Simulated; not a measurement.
Run report: WTe$_{2}$, geometry relaxation (part 1 of 3)

WTe$_{2}$ (12 atoms in the cell), computed with DFT PBE+D3(BJ), scalar-relativistic, plane waves, PAW, no spin polarisation.

The structure derives from an entry of the Crystallography Open Database.

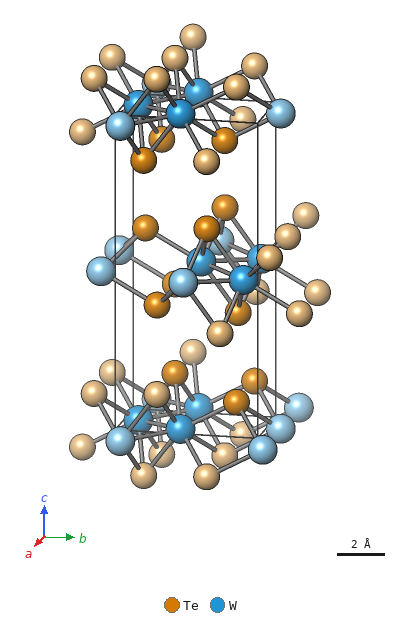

The structure as given in the input (ball-and-stick view of the cell of the calculation, seen slightly off an axis; neighbours outside the cell are drawn fainter). Near neighbours in the crystal (not all of them lie inside the picture): Te has 3 W at 2.71 to 2.82 Å; W has 6 Te at 2.71 to 2.82 Å and 2 W at 2.86 Å.

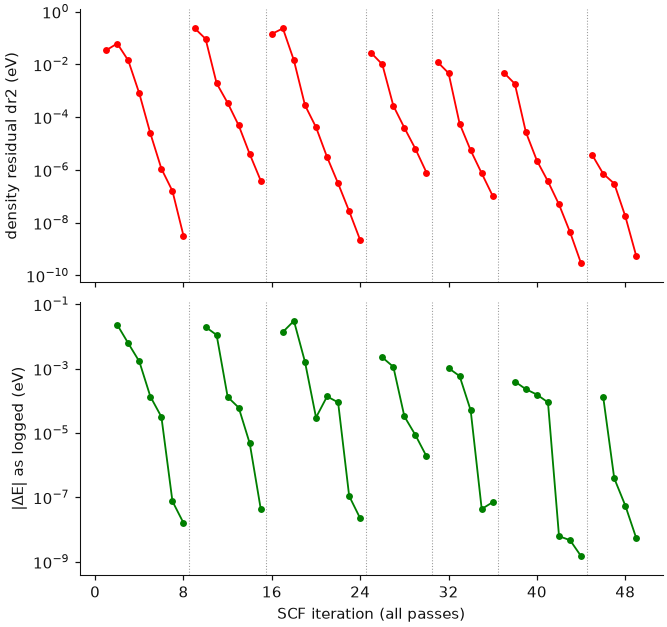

Convergence of the self-consistent field: density residual dr2 and size of the energy change against the SCF iteration. The dotted lines part the SCF passes of the relaxation: geometry steps, rejected trials and re-solves on a re-selected basis. The 7 passes take 5 to 9 iterations each, 49 in all.

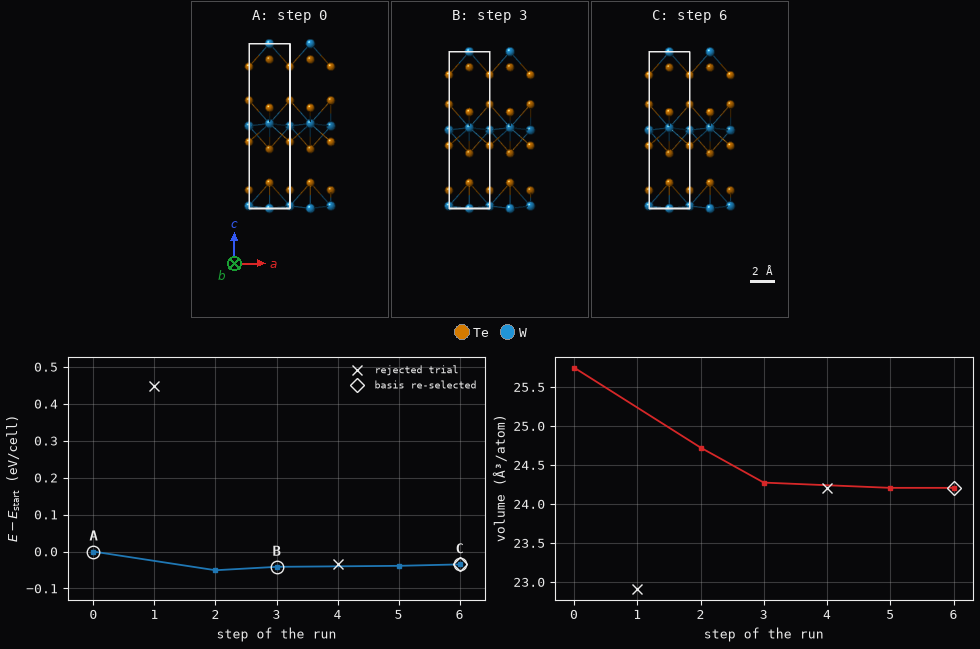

Frames of the relaxation (ball-and-stick view of the cell of the calculation, repeated 2 × 1 × 1, along the b axis) above the curves, on which the letters mark them (the first geometry is step 0 here and step 1 in the log).

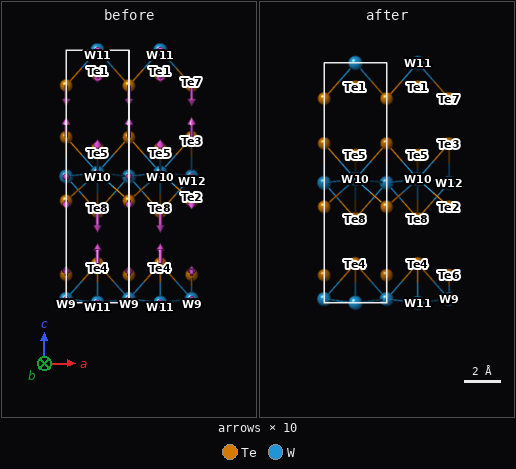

Before (left) and after (right) the relaxation, at one scale (ball-and-stick view of the cell of the calculation, repeated 2 × 1 × 1, along the b axis). The pink arrows give the displacements (without the part carried along by the change of the cell), magnified 10 times. Over 5 geometry steps the energy falls by 38.6 meV per cell of the calculation. With the target pressure of 1.2 GPa, the enthalpy E + pV changes by −0.177 eV per cell of the calculation. The largest force component goes from 0.22 to 0.023 eV/Å. The pressure goes from −0.72 to 1.23 GPa. The line search rejected the trial steps at points 1, 4 (counted from 0) and went back. The largest moves relative to the cell, 0.12 Å, are those of Te3, Te4, Te7 and Te8. Largest moves by element: Te 0.12 Å, W 0.05 Å. Cell: a 3.496 → 3.478 Å (−0.5 %), b 6.282 → 6.249 Å (−0.5 %), c 14.070 → 13.366 Å (−5.0 %). Volume −6.0 %. Among the contacts that change: W10–W12 2.862 → 2.831 Å, Te5–W12 2.812 → 2.792 Å, Te1–W9 2.815 → 2.797 Å, Te1–W11 2.821 → 2.805 Å. The space group stays Pmn2_1 (No. 31). A last SCF at the same geometry on a re-selected plane-wave basis shifts the energy by +3.9 meV per cell of the calculation. (Atoms are counted from 1 in the order of the input.)

The input that produced these results follows, with the program's output.

The input:
```yaml
crystal:
  lattice:
    - [3.496, 0.0, 0.0]
    - [0.0, 6.282, 0.0]
    - [0.0, 0.0, 14.07]
  atoms:
    - { symbol: Te, position: [0.5, 0.7059, 0.9035] }
    - { symbol: Te, position: [0.0, 0.2941, 0.4035] }
    - { symbol: Te, position: [0.0, 0.6441, 0.6551] }
    - { symbol: Te, position: [0.5, 0.3559, 0.1551] }
    - { symbol: Te, position: [0.5, 0.1483, 0.6107] }
    - { symbol: Te, position: [0.0, 0.8517, 0.1107] }
    - { symbol: Te, position: [0.0, 0.1998, 0.86] }
    - { symbol: Te, position: [0.5, 0.8002, 0.36] }
    - { symbol: W, position: [0.0, 0.4586, 0.0149] }
    - { symbol: W, position: [0.5, 0.5414, 0.5149] }
    - { symbol: W, position: [0.5, 0.0995, 0.0] }
    - { symbol: W, position: [0.0, 0.9005, 0.5] }
basis:
  ecutwfc: 420
kpoints:
  mp_grid: { grid: [6, 4, 2] }
hamiltonian:
  xc: pbe
  dispersion: d3bj
scf:
  occupations: { method: gaussian, width: 0.1 }
output:
  forces: true
  stress: true
  eigenvalues: true
relax:
  adjacent_minimum: "off"
  f_tol: 0.05
  max_steps: 60
  cell: { stress_tol: 0.3, p_target: 1.2 }
```

Launch command:
```bash
dft run input.yaml --threads 8 --pin off --max-ram 22528MiB --backend cpu --events-out ev --progress --plain --runs-dir out
```

Log:
```
Engine: dft, aarch64-unknown-linux-gnu
Pseudopotentials: kind: paw
Pseudopotential: Te, paw, valence charge 16, recommended cutoff 420 eV (normal), Te.paw
Pseudopotential: W, paw, valence charge 14, recommended cutoff 420 eV (normal), W.paw
Functional definition: PBE
  parameter kappa = 0.804
  parameter beta = 0.06672455060314922
  exchange = pbe_x(kappa = kappa, mu = beta*pi^2/3)
  correlation = pbe_c(beta = beta)
Crystal: 12 atoms, lattice volume = 309.004 Å³
Basis set: ecut = 420 eV, 6041 PW (Γ), exchange–correlation on 48×90×192 points (8 copies of the dense FFT grid, shifted against one another)
Bands: 111, of which v1, the nominal top of the filled ones, is band 92 counted from 1 (91 counted from 0)
Symmetry: 4 space group operations
Space group: Pmn21 (ITA 31), of the structure as read, at distance tolerance 6.8e-5 Å
k-points: 24 of 48
Non-local potential: Te, projectors of the file, l = 0: 2, l = 1: 2, l = 2: 2, l = 3: 2
Non-local potential: W, projectors of the file, l = 0: 3, l = 1: 2, l = 2: 2, l = 3: 1
PAW form: soft (Blöchl's): semilocal exchange-correlation on the pseudo side does not see the compensation charge
PAW one-centre angular grid: Te, 590 points (default); XC on 64 Gauss nodes
PAW one-centre angular grid: W, 590 points (default); XC on 64 Gauss nodes
Initial density: superposition of atomic densities (neutral atoms: chi_scale 0, normalization atom), corrected by the library's trained network
Initial wavefunctions: pseudopotential atomic-orbital guess
Functional: x = pbe(κ = 0.804, μ = 0.2195149727645171), c = pbe(β = 0.06672455060314922)
SCF iter   1: F=—  HF=-97386.131214 eV  |F-HF|=—  |Δ(HF+E_count)|=         —  Δρ=3.94e-3  dr2=3.41e-2  ethr=1.77e-3  ⟨swp⟩=6.3  Hψ=11412  notcnv=0  defer=4
preconditioner: auto → LDOS  [metal: Δε(μ)=0.018 eV  Ē_g=7.550 eV  σ=0.100 eV  W_gap=0.10  n_scr=88 (ndim 8)  ℏωp=17.9 eV  f_vac=0.033  D(μ)=3.15/eV (n_scr^D=16)  β→1.0]
SCF iter   2: F=—  HF=-97386.154298 eV  |F-HF|=—  |Δ(HF+E_count)|=   2.31e-2  Δρ=2.00e-3  dr2=6.15e-2  ethr=1.85e-5  ⟨swp⟩=2.0  Hψ=4591  notcnv=0  defer=15
SCF iter   3: F=—  HF=-97386.148160 eV  |F-HF|=—  |Δ(HF+E_count)|=   6.14e-3  Δρ=9.69e-4  dr2=1.40e-2  ethr=1.85e-5  ⟨swp⟩=2.0  Hψ=3892  notcnv=0  defer=15
SCF iter   4: F=—  HF=-97386.146489 eV  |F-HF|=—  |Δ(HF+E_count)|=   1.67e-3  Δρ=2.53e-4  dr2=7.87e-4  ethr=7.60e-6  ⟨swp⟩=2.0  Hψ=2969  notcnv=0  defer=15
SCF iter   5: F=—  HF=-97386.146353 eV  |F-HF|=—  |Δ(HF+E_count)|=   1.36e-4  Δρ=4.44e-5  dr2=2.43e-5  ethr=4.28e-7  ⟨swp⟩=2.0  Hψ=3043  notcnv=0  defer=15
SCF iter   6: F=—  HF=-97386.146322 eV  |F-HF|=—  |Δ(HF+E_count)|=   3.17e-5  Δρ=1.17e-5  dr2=1.11e-6  ethr=1.32e-8  ⟨swp⟩=2.0  Hψ=3422  notcnv=0  defer=14
SCF iter   7: F=—  HF=-97386.146322 eV  |F-HF|=—  |Δ(HF+E_count)|=   7.56e-8  Δρ=4.78e-6  dr2=1.59e-7  ethr=6.03e-10  ⟨swp⟩=2.0  Hψ=3178  notcnv=0  defer=14
SCF iter   8: F=-97386.146322 eV  HF=-97386.146322 eV  |F-HF|=5.41e-9  |Δ(HF+E_count)|=   1.60e-8  Δρ=1.36e-6  dr2=3.21e-9  ethr=5.43e-11  ⟨swp⟩=9.9  Hψ=11453  notcnv=0
SCF 1 converged in 8 iterations: F = -97386.146322 eV  dr2 = 3.21e-9
  greatest PAW one-centre occupation: 0.999 electrons in one spin orbital (limit 2), on the W atom at site 9 (counted from 0), in its partial waves of l = 0
relax step   1: F+E_penalty+E_count = -97386.14632177 eV  Δ(F+E_penalty+E_count) = +0.000e0 eV  max|allowed force component| = 2.181e-1 eV/Å  Δτ_max = 0.0000 Å  P = -0.724 GPa  Ω = 309.004 Å³  (8 SCF iters, dr2 threshold 1.00e-7 eV, accepted)
Crystal: 12 atoms, lattice volume = 274.988 Å³
Basis set: ecut = 420 eV, 5407 PW (Γ), exchange–correlation on 48×90×192 points (8 copies of the dense FFT grid, shifted against one another)
Initial density: handed on by an earlier stage of this run
Initial wavefunctions: those handed on with the density
iter 1 solved again at ethr=1.28e-4 eV; its pass at ethr=3.10e-3 eV (dr2=2.35e-1 eV) is discarded
SCF iter   1: F=—  HF=-97385.728711 eV  |F-HF|=—  |Δ(HF+E_count)|=         —  Δρ=7.96e-3  dr2=2.36e-1  ethr=1.28e-4  ⟨swp⟩=1.6  Hψ=13881  notcnv=0
preconditioner: auto → Kerker (q_TF=auto, 2.552 Å⁻¹)  [metal: Δε(μ)=0.034 eV  Ē_g=7.836 eV  σ=0.100 eV  W_gap=0.19  n_scr=76 (ndim 8)  ℏωp=19.0 eV  f_vac=0.001  D(μ)=4.00/eV (n_scr^D=16)]
SCF iter   2: F=—  HF=-97385.708892 eV  |F-HF|=—  |Δ(HF+E_count)|=   1.98e-2  Δρ=4.75e-3  dr2=9.23e-2  ethr=1.28e-4  ⟨swp⟩=1.0  Hψ=2664  notcnv=0
SCF iter   3: F=—  HF=-97385.697774 eV  |F-HF|=—  |Δ(HF+E_count)|=   1.11e-2  Δρ=6.24e-4  dr2=1.91e-3  ethr=5.01e-5  ⟨swp⟩=2.0  Hψ=3213  notcnv=0
SCF iter   4: F=—  HF=-97385.697906 eV  |F-HF|=—  |Δ(HF+E_count)|=   1.32e-4  Δρ=2.43e-4  dr2=3.44e-4  ethr=1.04e-6  ⟨swp⟩=2.0  Hψ=3336  notcnv=0
SCF iter   5: F=—  HF=-97385.697967 eV  |F-HF|=—  |Δ(HF+E_count)|=   6.14e-5  Δρ=7.52e-5  dr2=4.83e-5  ethr=1.87e-7  ⟨swp⟩=2.0  Hψ=3527  notcnv=0
SCF iter   6: F=—  HF=-97385.697972 eV  |F-HF|=—  |Δ(HF+E_count)|=   4.73e-6  Δρ=2.13e-5  dr2=3.95e-6  ethr=2.62e-8  ⟨swp⟩=2.0  Hψ=3488  notcnv=0
SCF iter   7: F=-97385.697971 eV  HF=-97385.697972 eV  |F-HF|=2.18e-7  |Δ(HF+E_count)|=   4.24e-8  Δρ=7.32e-6  dr2=3.87e-7  ethr=6.52e-10  ⟨swp⟩=7.4  Hψ=10891  notcnv=0
SCF 2 converged in 7 iterations: F = -97385.697971 eV  dr2 = 3.87e-7
relax step   2: F+E_penalty+E_count = -97385.69797148 eV  Δ(F+E_penalty+E_count) = +4.484e-1 eV  max|allowed force component| = 7.838e-1 eV/Å  Δτ_max = 0.1797 Å  P = +5.681 GPa  Ω = 274.988 Å³  energy of the carried Pulay correction = +7.849e-3 eV  (7 SCF iters, dr2 threshold 1.20e-6 eV, rejected (line search))
Crystal: 12 atoms, lattice volume = 296.699 Å³
Basis set: ecut = 420 eV, 5827 PW (Γ), exchange–correlation on 48×90×192 points (8 copies of the dense FFT grid, shifted against one another)
iter 1 solved again at ethr=7.75e-5 eV; its pass at ethr=3.10e-3 eV (dr2=1.43e-1 eV) is discarded
SCF iter   1: F=—  HF=-97386.215248 eV  |F-HF|=—  |Δ(HF+E_count)|=         —  Δρ=5.31e-3  dr2=1.42e-1  ethr=7.75e-5  ⟨swp⟩=1.6  Hψ=13937  notcnv=0
preconditioner: auto → LDOS  [metal: Δε(μ)=0.044 eV  Ē_g=7.637 eV  σ=0.100 eV  W_gap=0.24  n_scr=88 (ndim 8)  ℏωp=18.3 eV  f_vac=0.022  D(μ)=3.26/eV (n_scr^D=16)  β→1.0]
SCF iter   2: F=—  HF=-97386.229053 eV  |F-HF|=—  |Δ(HF+E_count)|=   1.38e-2  Δρ=3.87e-3  dr2=2.30e-1  ethr=7.71e-5  ⟨swp⟩=2.4  Hψ=4949  notcnv=0
SCF iter   3: F=—  HF=-97386.198579 eV  |F-HF|=—  |Δ(HF+E_count)|=   3.05e-2  Δρ=1.08e-3  dr2=1.40e-2  ethr=7.71e-5  ⟨swp⟩=2.0  Hψ=3752  notcnv=0  defer=20
SCF iter   4: F=—  HF=-97386.196959 eV  |F-HF|=—  |Δ(HF+E_count)|=   1.62e-3  Δρ=2.47e-4  dr2=2.83e-4  ethr=7.63e-6  ⟨swp⟩=1.9  Hψ=3094  notcnv=0  defer=20
SCF iter   5: F=—  HF=-97386.196929 eV  |F-HF|=—  |Δ(HF+E_count)|=   3.03e-5  Δρ=7.84e-5  dr2=4.13e-5  ethr=1.54e-7  ⟨swp⟩=2.0  Hψ=4557  notcnv=0  defer=20
SCF iter   6: F=—  HF=-97386.196791 eV  |F-HF|=—  |Δ(HF+E_count)|=   1.37e-4  Δρ=2.41e-5  dr2=3.06e-6  ethr=2.25e-8  ⟨swp⟩=2.0  Hψ=3250  notcnv=0  defer=20
SCF iter   7: F=—  HF=-97386.196881 eV  |F-HF|=—  |Δ(HF+E_count)|=   8.93e-5  Δρ=8.67e-6  dr2=3.07e-7  ethr=1.66e-9  ⟨swp⟩=2.0  Hψ=3261  notcnv=0  defer=20
SCF iter   8: F=—  HF=-97386.196881 eV  |F-HF|=—  |Δ(HF+E_count)|=   1.10e-7  Δρ=3.21e-6  dr2=2.74e-8  ethr=1.67e-10  ⟨swp⟩=2.0  Hψ=3364  notcnv=0  defer=20
SCF iter   9: F=-97386.196881 eV  HF=-97386.196881 eV  |F-HF|=1.69e-9  |Δ(HF+E_count)|=   2.22e-8  Δρ=9.21e-7  dr2=2.18e-9  ethr=2.35e-12  ⟨swp⟩=7.4  Hψ=10540  notcnv=0
SCF 3 converged in 9 iterations: F = -97386.196881 eV  dr2 = 2.18e-9
relax step   3: F+E_penalty+E_count = -97386.19688084 eV  Δ(F+E_penalty+E_count) = -5.056e-2 eV  max|allowed force component| = 5.327e-2 eV/Å  Δτ_max = 0.0730 Å  P = +0.574 GPa  Ω = 296.699 Å³  energy of the carried Pulay correction = +2.737e-3 eV  (9 SCF iters, accepted)
Crystal: 12 atoms, lattice volume = 291.307 Å³
Basis set: ecut = 420 eV, 5687 PW (Γ), exchange–correlation on 48×90×192 points (8 copies of the dense FFT grid, shifted against one another)
iter 1 solved again at ethr=1.46e-5 eV; its pass at ethr=3.10e-3 eV (dr2=2.69e-2 eV) is discarded
SCF iter   1: F=—  HF=-97386.191084 eV  |F-HF|=—  |Δ(HF+E_count)|=         —  Δρ=2.68e-3  dr2=2.68e-2  ethr=1.46e-5  ⟨swp⟩=1.9  Hψ=13372  notcnv=0
preconditioner: auto → Kerker (q_TF=auto, 2.527 Å⁻¹)  [metal: Δε(μ)=0.015 eV  Ē_g=7.672 eV  σ=0.100 eV  W_gap=0.08  n_scr=84 (ndim 8)  ℏωp=18.5 eV  f_vac=0.010  D(μ)=3.17/eV (n_scr^D=14)]
SCF iter   2: F=—  HF=-97386.188845 eV  |F-HF|=—  |Δ(HF+E_count)|=   2.24e-3  Δρ=1.59e-3  dr2=1.00e-2  ethr=1.46e-5  ⟨swp⟩=1.0  Hψ=2664  notcnv=0
SCF iter   3: F=—  HF=-97386.187706 eV  |F-HF|=—  |Δ(HF+E_count)|=   1.14e-3  Δρ=2.12e-4  dr2=2.70e-4  ethr=5.44e-6  ⟨swp⟩=2.1  Hψ=3173  notcnv=0
SCF iter   4: F=—  HF=-97386.187674 eV  |F-HF|=—  |Δ(HF+E_count)|=   3.27e-5  Δρ=8.21e-5  dr2=3.93e-5  ethr=1.47e-7  ⟨swp⟩=2.0  Hψ=3356  notcnv=0
SCF iter   5: F=—  HF=-97386.187682 eV  |F-HF|=—  |Δ(HF+E_count)|=   8.61e-6  Δρ=2.80e-5  dr2=6.24e-6  ethr=2.13e-8  ⟨swp⟩=2.0  Hψ=3529  notcnv=0
SCF iter   6: F=-97386.187684 eV  HF=-97386.187684 eV  |F-HF|=3.12e-7  |Δ(HF+E_count)|=   1.89e-6  Δρ=8.48e-6  dr2=7.95e-7  ethr=6.52e-10  ⟨swp⟩=8.5  Hψ=11558  notcnv=0
SCF 4 converged in 6 iterations: F = -97386.187684 eV  dr2 = 7.95e-7
relax step   4: F+E_penalty+E_count = -97386.18768395 eV  Δ(F+E_penalty+E_count) = +9.197e-3 eV  max|allowed force component| = 1.179e-1 eV/Å  Δτ_max = 0.0465 Å  P = +1.306 GPa  Ω = 291.307 Å³  energy of the carried Pulay correction = +3.972e-3 eV  (6 SCF iters, dr2 threshold 1.20e-6 eV, accepted)
Crystal: 12 atoms, lattice volume = 290.538 Å³
Basis set: ecut = 420 eV, 5683 PW (Γ), exchange–correlation on 48×90×192 points (8 copies of the dense FFT grid, shifted against one another)
iter 1 solved again at ethr=7.13e-6 eV; its pass at ethr=3.10e-3 eV (dr2=1.31e-2 eV) is discarded
SCF iter   1: F=—  HF=-97386.180982 eV  |F-HF|=—  |Δ(HF+E_count)|=         —  Δρ=1.91e-3  dr2=1.23e-2  ethr=7.13e-6  ⟨swp⟩=2.5  Hψ=11272  notcnv=0
preconditioner: auto → Kerker (q_TF=auto, 2.528 Å⁻¹)  [metal: Δε(μ)=0.115 eV  Ē_g=7.656 eV  σ=0.100 eV  W_gap=0.48  n_scr=84 (ndim 8)  ℏωp=18.5 eV  f_vac=0.009  D(μ)=3.25/eV (n_scr^D=16)]
SCF iter   2: F=—  HF=-97386.179946 eV  |F-HF|=—  |Δ(HF+E_count)|=   1.04e-3  Δρ=1.13e-3  dr2=4.65e-3  ethr=6.66e-6  ⟨swp⟩=1.0  Hψ=2664  notcnv=0
SCF iter   3: F=—  HF=-97386.179358 eV  |F-HF|=—  |Δ(HF+E_count)|=   5.88e-4  Δρ=1.09e-4  dr2=5.66e-5  ethr=2.53e-6  ⟨swp⟩=2.0  Hψ=2880  notcnv=0
SCF iter   4: F=—  HF=-97386.179307 eV  |F-HF|=—  |Δ(HF+E_count)|=   5.08e-5  Δρ=3.41e-5  dr2=5.52e-6  ethr=3.07e-8  ⟨swp⟩=2.1  Hψ=3819  notcnv=0
iter 5 did not close the SCF: its close was put off for the readings that it lacked (scf_convergence_deferred on its scf_iter line)
SCF iter   5: F=-97386.179307 eV  HF=-97386.179307 eV  |F-HF|=1.33e-7  |Δ(HF+E_count)|=   4.35e-8  Δρ=1.21e-5  dr2=7.44e-7  ethr=3.00e-9  ⟨swp⟩=2.1  Hψ=4400  notcnv=0
SCF iter   6: F=-97386.179307 eV  HF=-97386.179307 eV  |F-HF|=1.08e-8  |Δ(HF+E_count)|=   7.08e-8  Δρ=3.83e-6  dr2=1.03e-7  ethr=4.04e-10  ⟨swp⟩=4.7  Hψ=10636  notcnv=0
SCF 5 converged in 6 iterations: F = -97386.179307 eV  dr2 = 1.03e-7
relax step   5: F+E_penalty+E_count = -97386.17930714 eV  Δ(F+E_penalty+E_count) = +8.377e-3 eV  max|allowed force component| = 1.947e-1 eV/Å  Δτ_max = 0.0334 Å  P = +0.638 GPa  Ω = 290.538 Å³  energy of the carried Pulay correction = +4.150e-3 eV  (6 SCF iters, dr2 threshold 8.68e-7 eV, rejected (line search))
Crystal: 12 atoms, lattice volume = 290.497 Å³
iter 1 solved again at ethr=2.66e-6 eV; its pass at ethr=3.10e-3 eV (dr2=4.89e-3 eV) is discarded
SCF iter   1: F=—  HF=-97386.185642 eV  |F-HF|=—  |Δ(HF+E_count)|=         —  Δρ=9.21e-4  dr2=4.85e-3  ethr=2.66e-6  ⟨swp⟩=3.0  Hψ=11326  notcnv=0
preconditioner: auto → Kerker (q_TF=auto, 2.528 Å⁻¹)  [metal: Δε(μ)=0.107 eV  Ē_g=7.672 eV  σ=0.100 eV  W_gap=0.44  n_scr=84 (ndim 8)  ℏωp=18.5 eV  f_vac=0.010  D(μ)=3.19/eV (n_scr^D=14)]
SCF iter   2: F=—  HF=-97386.185243 eV  |F-HF|=—  |Δ(HF+E_count)|=   3.98e-4  Δρ=5.37e-4  dr2=1.83e-3  ethr=2.63e-6  ⟨swp⟩=1.0  Hψ=2664  notcnv=0
SCF iter   3: F=—  HF=-97386.185013 eV  |F-HF|=—  |Δ(HF+E_count)|=   2.30e-4  Δρ=6.01e-5  dr2=2.70e-5  ethr=9.96e-7  ⟨swp⟩=2.0  Hψ=2844  notcnv=0
SCF iter   4: F=—  HF=-97386.184857 eV  |F-HF|=—  |Δ(HF+E_count)|=   1.56e-4  Δρ=2.00e-5  dr2=2.24e-6  ethr=1.47e-8  ⟨swp⟩=2.0  Hψ=3497  notcnv=0
SCF iter   5: F=—  HF=-97386.184947 eV  |F-HF|=—  |Δ(HF+E_count)|=   8.95e-5  Δρ=7.71e-6  dr2=3.67e-7  ethr=1.22e-9  ⟨swp⟩=2.0  Hψ=4164  notcnv=0
SCF iter   6: F=—  HF=-97386.184947 eV  |F-HF|=—  |Δ(HF+E_count)|=   6.20e-9  Δρ=2.42e-6  dr2=4.90e-8  ethr=1.99e-10  ⟨swp⟩=2.0  Hψ=3497  notcnv=0
SCF iter   7: F=—  HF=-97386.184947 eV  |F-HF|=—  |Δ(HF+E_count)|=   4.66e-9  Δρ=7.71e-7  dr2=4.36e-9  ethr=2.66e-11  ⟨swp⟩=2.0  Hψ=3481  notcnv=0
SCF iter   8: F=-97386.184947 eV  HF=-97386.184947 eV  |F-HF|=0.00e0  |Δ(HF+E_count)|=   1.48e-9  Δρ=2.31e-7  dr2=2.86e-10  ethr=2.35e-12  ⟨swp⟩=5.1  Hψ=9236  notcnv=0
SCF 6 converged in 8 iterations: F = -97386.184947 eV  dr2 = 2.86e-10
```

Timing: the PBE+D3(BJ) cell relaxation behind this (12 atoms in its input) took 77 s of wall time on 8 threads of Arm Neoverse V2, with a peak memory of 1.7 GiB. The host was shared, and the program was a development build.
